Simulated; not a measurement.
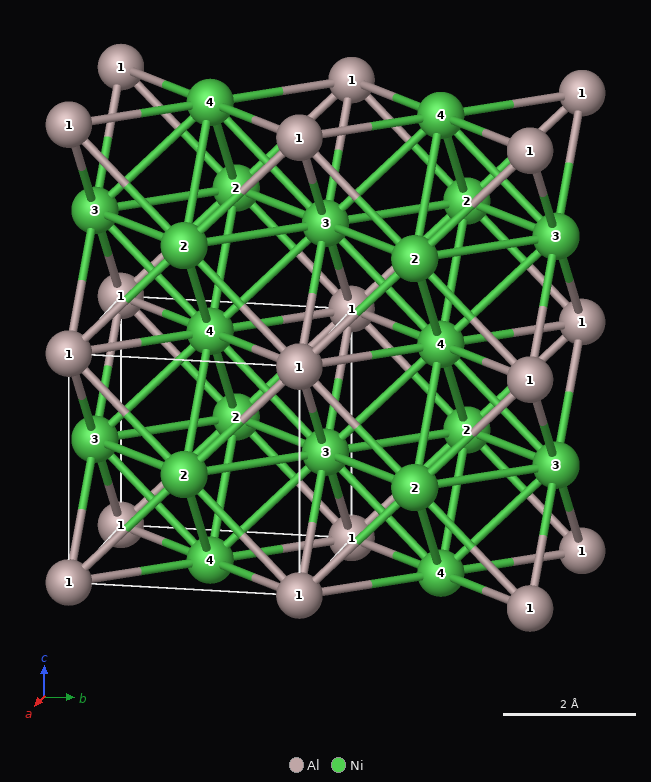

*The structure (ball-and-stick view of the cell of the calculation, repeated 1 × 2 × 2, seen slightly off an axis; atoms are numbered from 1 in the order of the input). An atom can appear more than once, as a periodic image.*

Near neighbours in the periodic cell (some may lie outside the picture): Al has 12 Ni at 2.54 Å; Ni has 4 Al at 2.54 Å and 8 Ni at 2.54 Å.

**Run report: AlNi$_{3}$, single-point calculation**

The run: single-point calculation of AlNi$_{3}$ (Pm-3m, 4 atoms in the cell). Method and program: DFT PBEsol, scalar-relativistic, plane waves, PAW, spin-polarised.

The structure derives from a Materials Project entry. It belongs to a series of runs on one base structure; here: volume × 1.06. Figures and captions count atoms from 1; the log counts them from 0 in places.

## Log
```
Engine: dft, aarch64-unknown-linux-gnu
Pseudopotentials: kind: paw
Pseudopotential: Al, paw, valence charge 3, recommended cutoff 420 eV (normal), Al.paw
Pseudopotential: Ni, paw, valence charge 18, recommended cutoff 420 eV (normal), Ni.paw
Functional definition: PBEsol
  exchange = pbesol_x
  correlation = pbesol_c
Crystal: 4 atoms, lattice volume = 46.195 Å³
Basis set: ecut = 420 eV, 895 PW (Γ), exchange–correlation on 48×48×48 points (8 copies of the dense FFT grid, shifted against one another)
Bands: 35, of which v1, the nominal top of the filled ones, is band 29 counted from 1 (28 counted from 0)
Symmetry: 48 space group operations
Space group: Pm-3m (ITA 221), of the structure as read, at distance tolerance 3.6e-5 Å
Magnetic group: BNS 221.92 (UNI 1594), of the structure as read, at distance tolerance 3.6e-5 Å
k-points: 84 of 1728
Non-local potential: Al, projectors of the file, l = 0: 2, l = 1: 2, l = 2: 1
Non-local potential: Ni, projectors of the file, l = 0: 3, l = 1: 2, l = 2: 3, l = 3: 1
PAW form: soft (Blöchl's): semilocal exchange-correlation on the pseudo side does not see the compensation charge
PAW frozen core: Al, regenerated for the run's functional, and the local potential with it (the file was generated under x = pbe(κ = 0.804, μ = 0.2195149727645171), c = pbe(β = 0.06672455060314922))
PAW frozen core: Ni, regenerated for the run's functional, and the local potential with it (the file was generated under x = pbe(κ = 0.804, μ = 0.2195149727645171), c = pbe(β = 0.06672455060314922))
PAW one-centre angular grid: Al, 110 points (default); XC on 64 Gauss nodes
PAW one-centre angular grid: Ni, 590 points (default); XC on 64 Gauss nodes
Initial density: superposition of atomic densities (chi_scale 0.1, normalization cell)
Starting moments: Σ|m| = 0.84 μB on 3 of 4 sites
Initial wavefunctions: pseudopotential atomic-orbital guess
Functional: x = pbesol(κ = 0.804, μ = 0.12345679012345678), c = pbesol(β = 0.046)
SCF iter   1: F=—  HF=-17938.599541 eV  |F-HF|=—  |Δ(HF+E_count)|=         —  Δρ=5.07e-2 (↑4.12e-2 ↓5.07e-2)  dr2=2.09e0  dr2_m=1.70e-2  M=0.720 μB ∫|m|=0.851 μB  β_m=0.30  ethr=3.10e-3  ⟨swp⟩=5.3  Hψ=19608  notcnv=0
Mixer restart at iter 1: flushing history
preconditioner: auto → Kerker (q_TF=auto, 2.826 Å⁻¹)  [metal: Δε(μ)=0.005 eV  Ē_g=6.819 eV  σ=0.100 eV  W_gap=0.03  n_scr=18 (ndim 8)  ℏωp=31.4 eV  f_vac=0.000  D(μ)=3.85/eV (n_scr^D=32)]
spin=Collinear: Kerker preconditioning applied to the charge; magnetization (m = ρ↑ − ρ↓) channel mixes plain (no charge-response kernel on spin).
SCF iter   2: F=—  HF=-17938.033832 eV  |F-HF|=—  |Δ(HF+E_count)|=   5.66e-1  Δρ=2.62e-2 (↑2.62e-2 ↓1.80e-2)  dr2=4.17e-1  dr2_m=6.56e-2  M=0.914 μB ∫|m|=1.052 μB  β_m=0.29  ethr=3.10e-3  ⟨swp⟩=2.1  Hψ=9978  notcnv=0  defer=214
SCF iter   3: F=—  HF=-17938.998331 eV  |F-HF|=—  |Δ(HF+E_count)|=   9.64e-1  Δρ=2.16e-2 (↑2.16e-2 ↓1.43e-2)  dr2=3.94e-1  dr2_m=3.53e-2  M=0.896 μB ∫|m|=1.042 μB  β_m=0.39  ethr=7.32e-4  ⟨swp⟩=2.4  Hψ=7792  notcnv=0  defer=214
SCF iter   4: F=—  HF=-17940.363168 eV  |F-HF|=—  |Δ(HF+E_count)|=    1.36e0  Δρ=1.76e-2 (↑1.76e-2 ↓1.37e-2)  dr2=4.38e-1  dr2_m=5.05e-3  M=0.831 μB ∫|m|=0.986 μB  β_m=0.65  ethr=6.92e-4  ⟨swp⟩=2.9  Hψ=9530  notcnv=0  defer=216
SCF iter   5: F=—  HF=-17941.112548 eV  |F-HF|=—  |Δ(HF+E_count)|=   7.49e-1  Δρ=5.16e-3 (↑5.16e-3 ↓4.87e-3)  dr2=5.04e-2  dr2_m=5.19e-3  M=0.753 μB ∫|m|=0.913 μB  β_m=0.73  ethr=6.92e-4  ⟨swp⟩=2.8  Hψ=10409  notcnv=0  defer=221
SCF iter   6: F=—  HF=-17941.149928 eV  |F-HF|=—  |Δ(HF+E_count)|=   3.74e-2  Δρ=5.79e-3 (↑4.06e-3 ↓5.79e-3)  dr2=2.25e-2  dr2_m=3.82e-4  M=0.703 μB ∫|m|=0.876 μB  β_m=0.86  ethr=8.84e-5  ⟨swp⟩=2.2  Hψ=10078  notcnv=0  defer=225
SCF iter   7: F=—  HF=-17941.162847 eV  |F-HF|=—  |Δ(HF+E_count)|=   1.29e-2  Δρ=2.21e-3 (↑2.21e-3 ↓2.12e-3)  dr2=5.10e-3  dr2_m=1.54e-6  M=0.725 μB ∫|m|=0.906 μB  β_m=0.93  ethr=3.95e-5  ⟨swp⟩=2.3  Hψ=9028  notcnv=0  defer=222
SCF iter   8: F=—  HF=-17941.163660 eV  |F-HF|=—  |Δ(HF+E_count)|=   8.13e-4  Δρ=1.11e-3 (↑1.11e-3 ↓5.30e-4)  dr2=8.66e-4  dr2_m=3.91e-5  M=0.728 μB ∫|m|=0.910 μB  β_m=0.94  ethr=8.95e-6  ⟨swp⟩=2.2  Hψ=7788  notcnv=0  defer=222
SCF iter   9: F=—  HF=-17941.163749 eV  |F-HF|=—  |Δ(HF+E_count)|=   8.89e-5  Δρ=3.09e-4 (↑3.09e-4 ↓1.54e-4)  dr2=8.86e-6  dr2_m=2.23e-5  M=0.727 μB ∫|m|=0.909 μB  β_m=0.97  ethr=1.52e-6  ⟨swp⟩=2.0  Hψ=8031  notcnv=0  defer=222
SCF iter  10: F=—  HF=-17941.163743 eV  |F-HF|=—  |Δ(HF+E_count)|=   6.56e-6  Δρ=1.80e-4 (↑1.20e-4 ↓1.80e-4)  dr2=2.89e-5  dr2_m=3.93e-7  M=0.726 μB ∫|m|=0.907 μB  β_m=0.97  ethr=1.55e-8  ⟨swp⟩=2.2  Hψ=10223  notcnv=0  defer=222
SCF iter  11: F=—  HF=-17941.163744 eV  |F-HF|=—  |Δ(HF+E_count)|=   8.75e-7  Δρ=1.81e-5 (↑1.81e-5 ↓1.67e-5)  dr2=3.68e-7  dr2_m=1.43e-9  M=0.726 μB ∫|m|=0.907 μB  β_m=0.99  ethr=1.55e-8  ⟨swp⟩=2.0  Hψ=8615  notcnv=0  defer=222
SCF iter  12: F=—  HF=-17941.163744 eV  |F-HF|=—  |Δ(HF+E_count)|=   6.85e-8  Δρ=2.64e-6 (↑1.79e-6 ↓2.64e-6)  dr2=6.73e-9  dr2_m=8.76e-11  M=0.726 μB ∫|m|=0.907 μB  β_m=0.99  ethr=6.45e-10  ⟨swp⟩=2.1  Hψ=8175  notcnv=0  defer=222
SCF iter  13: F=-17941.163744 eV  HF=-17941.163744 eV  |F-HF|=1.96e-10  |Δ(HF+E_count)|=   1.32e-9  Δρ=6.17e-7 (↑2.62e-7 ↓6.17e-7)  dr2=2.50e-10  dr2_m=1.42e-11  M=0.726 μB ∫|m|=0.907 μB  ethr=1.18e-11  ⟨swp⟩=6.7  Hψ=21790  notcnv=0
SCF 1 converged in 13 iterations: F = -17941.163744 eV  dr2 = 2.50e-10
  greatest PAW one-centre occupation: 1.001 electrons in one spin orbital (limit 2), on the Ni atom at site 3 (counted from 0), in its partial waves of l = 1
```

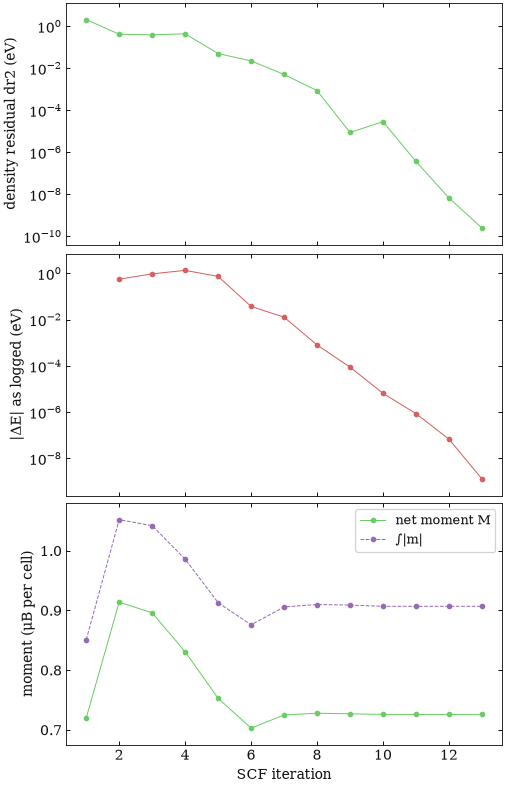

*Convergence of the self-consistent field: density residual dr2, size of the energy change and magnetic moment against the SCF iteration.*

The residual comes down, with one marked jump up, by a factor of about 3, at step 10. The net moment starts and ends at 0.7 μB per cell.

```
SCF converged after 13 iterations
Magnetization: 0.7262 μB (28.8631 up, 28.1369 down)
Absolute magnetization: 0.9075 μB (∫|ρ↑−ρ↓|, with the PAW one-centre terms)
Spin contamination: 0.0093 ħ² per cell (⟨S²⟩ above its minimum at these occupations)
Per-site moments (μB) at R_I (Å): [(-0.0168455325396876, 1.0465859687654615), (0.268678978499813, 1.0465859687654615), (0.26867897849981226, 1.0465859687654615), (0.268678978499813, 1.0465859687654615)]
Free energy (F): -17941.163744 eV
Harris-Foulkes:  -17941.163744 eV  (|F-HF|=1.96e-10)
Internal energy: -17941.146710 eV  (E = F + TS)
E sigma→0 (E₀):  -17941.155227 eV
Entropy (-TS):   -0.017033 eV (-4.258 meV/atom)
Fermi energy:    15.224074 eV
--- Per-component energies (eV) ---
  E_band       = -960.351830
  E_kinetic    = 875.496176
  E_local      = -12113.104064  (includes V_loc(G=0)·N_el)
  E_nonlocal   = 1921.180726
  E_hartree    = 5147.177318
  E_xc         = -294.000502
  E_vxc        = -358.653781  (∫ρ·V_xc dr)
  E_paw        = -5242.417574  (= ΣΔE_a)
  E_vpaw       = -1579.624815  (= ΣTr[D̂ρ^β])
  E_aug_tail   = 0.001541  (compensation charges beyond the density's cutoff)
  E_ewald      = -8236.091336
  E_core_change = 0.611006  (= ΣΔE_core)
  E_smearing   = -0.017033  (= −TS)
  E_closure    = 0.000000  (closes the sum)
  Σ components = -17941.163744   (vs F -17941.163744, Δ=0.00e0)
--- Forces (eV/Å), atoms counted from 1 ---
  atom   1  Al    -0.00000000     0.00000000     0.00000000
  atom   2  Ni     0.00000000    -0.00000000     0.00000000
  atom   3  Ni     0.00000000    -0.00000000     0.00000000
  atom   4  Ni     0.00000000    -0.00000000     0.00000000
  max |Σ_I F_I| component: 1.96e-28 eV/Å
--- Stress (GPa, compression-positive) ---
      -10.382077       0.000000       0.000000
        0.000000     -10.382077       0.000000
        0.000000       0.000000     -10.382077
  P = ⅓ Tr σ = -10.3821 GPa (-103.821 kbar)
--- Band table (eV; the first three rows and the last of 168) ---
  k-point 0 ↑: bands = ["-87.5558", "-87.5295", "-87.5295", "-48.1424", "-48.1424", "-48.1424", "-48.0757", "-48.0757", "-48.0757", "-48.0182", "-48.0182", "-48.0182", "5.3649", "11.0093", "11.6654", "11.6654", "12.0075", "12.0075", "12.0075", "13.8847", "13.8847", "13.8847", "14.6881", "14.6881", "14.9700", "15.1392", "15.1392", "15.1392", "16.0338", "16.0338", "16.0338", "21.6026", "21.6026", "22.2642", "27.1702"]
  k-point 1 ↑: bands = ["-87.5554", "-87.5299", "-87.5295", "-48.1412", "-48.1412", "-48.1405", "-48.0760", "-48.0760", "-48.0758", "-48.0203", "-48.0191", "-48.0191", "5.4484", "11.0340", "11.6138", "11.7178", "12.0210", "12.0210", "12.0266", "13.8371", "13.8371", "13.8639", "14.6398", "14.6892", "14.9374", "14.9374", "14.9400", "15.1393", "15.6833", "16.3445", "16.3445", "21.6002", "21.8589", "22.5776", "26.7787"]
  k-point 2 ↑: bands = ["-87.5542", "-87.5311", "-87.5295", "-48.1378", "-48.1378", "-48.1348", "-48.0770", "-48.0770", "-48.0760", "-48.0265", "-48.0215", "-48.0215", "5.6972", "11.0467", "11.4785", "11.8691", "12.0599", "12.0599", "12.0813", "13.7066", "13.7066", "13.8047", "14.4639", "14.6310", "14.6310", "14.6885", "14.8540", "15.0106", "15.1395", "16.9720", "16.9720", "21.5932", "22.0511", "23.7569", "25.6140"]
  k-point 83 ↓: bands = ["-87.2029", "-87.2029", "-87.2029", "-47.8354", "-47.8354", "-47.8354", "-47.7986", "-47.7300", "-47.7300", "-47.7300", "-47.6426", "-47.6426", "9.7442", "11.5261", "11.5261", "11.5261", "13.1752", "13.1752", "13.1752", "13.4931", "13.4931", "13.4931", "14.1474", "14.1474", "14.1474", "14.3933", "14.3933", "14.9696", "15.3398", "15.3398", "15.3398", "18.5865", "19.2761", "19.2761", "19.2761"]
--- Löwdin populations: 4 sites ---
  site symbol       q [e]    m [muB]
     0     Al      3.5553    -0.0437
     1     Ni     17.6218     0.2658
     2     Ni     17.6218     0.2658
     3     Ni     17.6218     0.2658
  spilling = 0.010161 (of n_electrons = 57.000000)
```

## File populations.tsv
```
# site	symbol	l	j	q_up	q_dn
# orbitals = lowdin
# n_electrons = 57.000000
# spilling = 0.010161
0	Al	0_3S	-	0.586122	0.584202
0	Al	1_3P	-	1.169717	1.215305
1	Ni	0_3S	-	0.994340	0.994434
1	Ni	0_4S	-	0.365819	0.371769
1	Ni	1_3P	-	2.997430	2.997517
1	Ni	2_3D	-	4.586231	4.314286
2	Ni	0_3S	-	0.994340	0.994434
2	Ni	0_4S	-	0.365819	0.371769
2	Ni	1_3P	-	2.997430	2.997517
2	Ni	2_3D	-	4.586231	4.314286
3	Ni	0_3S	-	0.994340	0.994434
3	Ni	0_4S	-	0.365819	0.371769
3	Ni	1_3P	-	2.997430	2.997517
3	Ni	2_3D	-	4.586231	4.314286
```

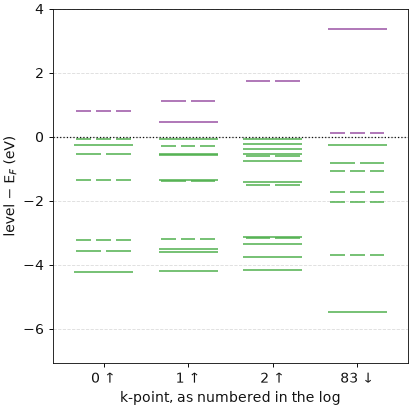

*Kohn–Sham levels near the Fermi level (dotted) at the few k-points that the log prints; levels within 0.02 eV of each other stand side by side.*

The system is metallic on the full mesh.

This output came from the following input.

## Input
```yaml
crystal:
  lattice:
    - [3.5881116878, 0.0, 0.0]
    - [0.0, 3.5881116878, 0.0]
    - [0.0, 0.0, 3.5881116878]
  atoms:
    - { symbol: Al, position: [0.0, 0.0, 0.0] }
    - { symbol: Ni, position: [0.0, 0.5, 0.5], spin: 0.28 }
    - { symbol: Ni, position: [0.5, 0.0, 0.5], spin: 0.28 }
    - { symbol: Ni, position: [0.5, 0.5, 0.0], spin: 0.28 }
basis:
  ecutwfc: 420
kpoints:
  mp_grid: { grid: [12, 12, 12] }
hamiltonian:
  xc: pbesol
scf:
  occupations: { method: gaussian, width: 0.1 }
output:
  forces: true
  stress: true
  eigenvalues: true
  populations: true
magnetization:
  spin_polarized: true
```

Run as:
```bash
dft run input.yaml --threads 1 --pin off --max-ram 2560MiB --backend cpu --events-out ev --progress --plain --runs-dir out
```

## Key numbers

| quantity | value |
| --- | --- |
| outcome | converged |
| space group (tolerance 0.01 Å) | Pm-3m (221) |
| electrons treated | 57 |
| free energy | −17941.1637 eV |
| Fermi energy | 15.224 eV |
| gap on the k-point mesh | none (metallic) |
| net moment of the cell | 0.73 μB |
| integrated absolute moment | 0.91 μB |
| pressure | −10.38 GPa |
| largest force (length of the vector) | under 0.001 eV/Å |
| hardware | 1 thread of Arm Neoverse V1, 24 GiB of memory available, shared host |
| wall time | 24 s |
| peak memory | 0.49 GiB |

## Notes

The cell is under a tension of 10.4 GPa at this level, so it is not at its volume of zero pressure.
